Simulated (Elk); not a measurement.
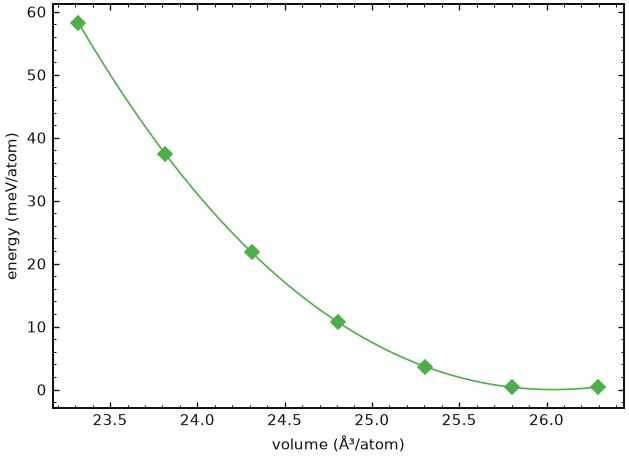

The picture above shows the energy against volume for CdS, space group F-43m (No. 216).

Structure:
```xyz
2
Lattice="0.0000 2.9165 2.9165 2.9165 0.0000 2.9165 2.9165 2.9165 0.0000" Properties=species:S:1:pos:R:3 pbc="T T T"
Cd    0.0000    0.0000    0.0000
S     4.3748    4.3748    4.3748
```

Calculation (Elk 11.2.3 (patched build)): all-electron LAPW DFT, no spin polarisation; energies at scaled volumes of the given cell, shape and fractions fixed, counted from the fit's minimum, third-order Birch-Murnaghan fit. Level: PBE.

- k mesh: 8×8×8
- occupations: Fermi–Dirac
- smearing width: 0.05 eV
- potentials: APW+lo converged
- program settings: rgkmax 10

This calculation gives: equilibrium volume 26.04 Å³/atom and bulk modulus 53.6 GPa.

Now Cd is replaced by Be on all its sites, which gives BeS in the same structure. The second calculation uses k mesh 9×9×9. What happens?

The equilibrium volume falls from 26.04 to 14.49 Å³/atom (−44 %) and the bulk modulus rises from 53.6 to 92.8 GPa (+73 %).

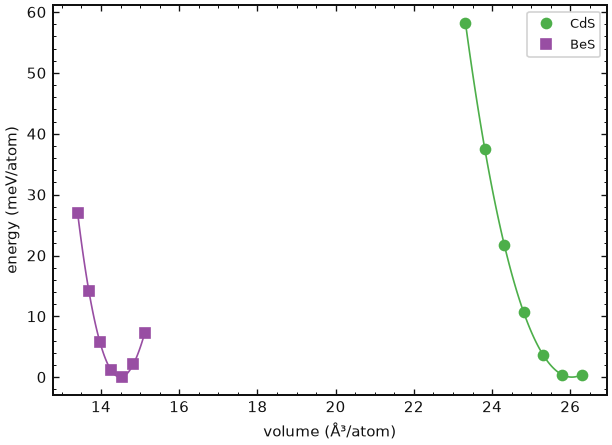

The two results together.

V0 and the bulk modulus come from third-order Birch–Murnaghan fits.

Wall time of the runs with 2 atoms in the input: PBE single point, 6.5 min on 4 threads of AMD EPYC 9R14 (Zen 4); PBE equation of state, 9.6 min on 4 threads of Arm Neoverse V2. Launch command: `OMP_NUM_THREADS=4 elk`. Each time covers all that its run computed. The hosts were shared with other jobs, which can slow a run.
